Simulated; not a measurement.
System: Ba.

How it was computed, with an electronic-structure code: structures of one element relaxed from several starts, energies per atom over the lowest found; plane waves with PAW datasets, scalar-relativistic, 0 K, zero pressure, differences under 4 meV/atom not resolved, mostly without spin and no moment found where it was tried; k meshes differ from cell to cell, which blurs steps of a few meV. Level: r2SCAN.

wave cutoff 500 eV.

The lowest cell of each common structure type is shown, the nine lowest types at most, among those that were run; symmetric cells are held by their symmetry and may be saddle points.

Predict the energies of relaxed structures above the lowest found. The cases: hcp; omega; fcc; beta-tin; dhcp; 9R (Sm type); bcc; simple hexagonal; A15.

The lowest is bcc; among the types shown, next come hcp, fcc, 9R (Sm type) and dhcp, from 32.7 meV/atom up. In rising order: bcc (0.0); hcp (32.7), fcc (33.8), 9R (Sm type) (34.8) and dhcp (34.9), within 4 of each other; A15 (50.2); omega (58.1); beta-tin (130.1); simple hexagonal (141.5), in meV/atom.

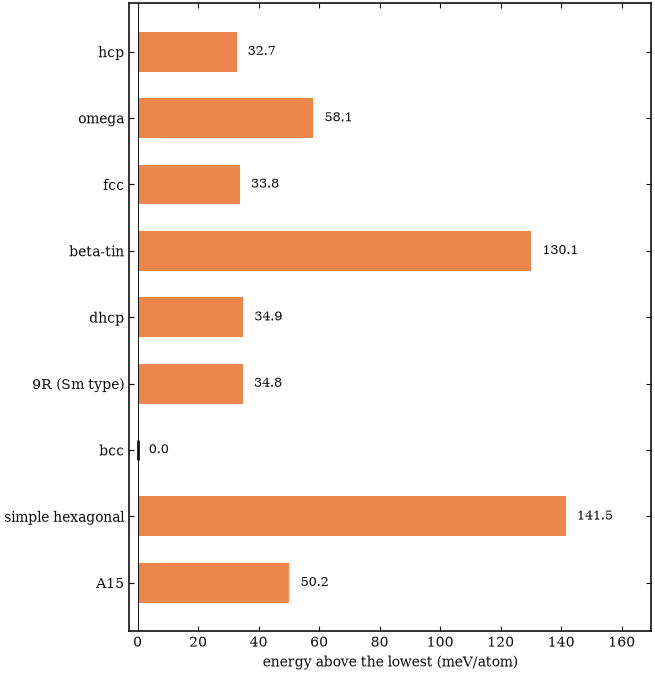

Caveats: the lowest cell of this level need not be the phase observed; 3 cells of other types, from 98 meV/atom up, lie in this range and aren't shown.

Timing: 16 timed runs behind this (r2SCAN cell relaxation) needed 14 s to 5 min of wall time each (median 68 s), on 1 to 4 threads (processor not recorded). The program was a development build.
